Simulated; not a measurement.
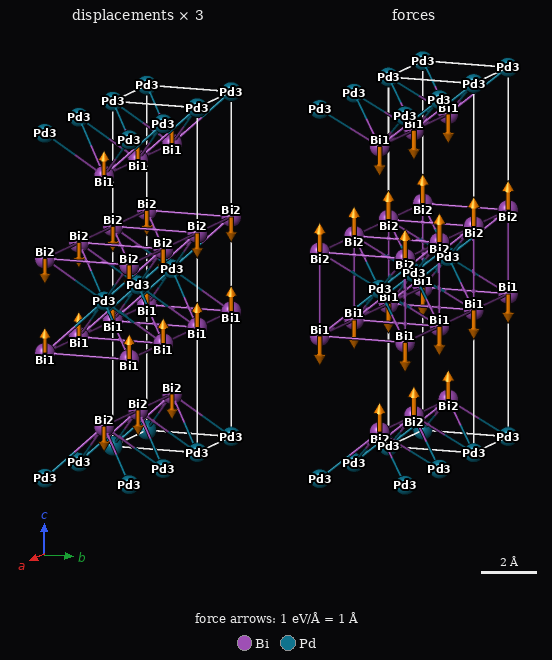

Left: a symmetric starting cell of Bi2Pd, with orange arrows for the displacements applied to it (without the part that the change of the cell carries along). Right: the displaced structure with the computed forces. Besides, the cell is strained by +7.1 % along c and +1.1 % across it (volume +9.4 %). The picture is a ball-and-stick view of the conventional cell (2 times the calculation's cell), repeated 3 × 1 × 1 with one cell outlined, seen slightly off an axis. Lengths and directions refer to the drawn axes.

Theory: DFT PBEsol, scalar-relativistic, plane waves, PAW. Set-up: plane-wave cutoff 420 eV; k-point mesh 16 × 16 × 16; occupations gaussian; smearing width 0.1 eV; no spin polarisation.

Describe the distortion and the response.

Answer. The Bi atoms are displaced by 0.33 Å relative to the cell: Bi2 0.33 Å along −c. No relaxation follows. The starting cell wasn't computed here and needn't be at equilibrium, so the pressure needn't be due to the change alone. Near-neighbour distances before and after: Bi–Bi 3.557 → 3.153 Å, Bi–Pd 2.969 → 2.874 Å, Bi–Bi 3.362 → 3.398 Å. The space group stays I4/mmm (No. 139). The pressure is 3.2 GPa (not all of it need come from the change, since the unchanged cell can be under pressure at this level too). The principal stresses (compression positive) are 4.2 GPa along c and 2.8 GPa across it. The largest forces, 1.1 eV/Å, act on Bi1 and Bi2; on Bi1 it points along −c. The forces point straight back along the displacements (cosine −1.00).

Cost: the PBEsol single point behind this (3 atoms in its input) took 1.7 min (wall time) on one thread (processor not recorded). The command was `dft run input.yaml --threads 1 --pin off --max-ram 1331MiB --backend cpu --events-out ev --progress --plain --runs-dir out`. The program was a development build.
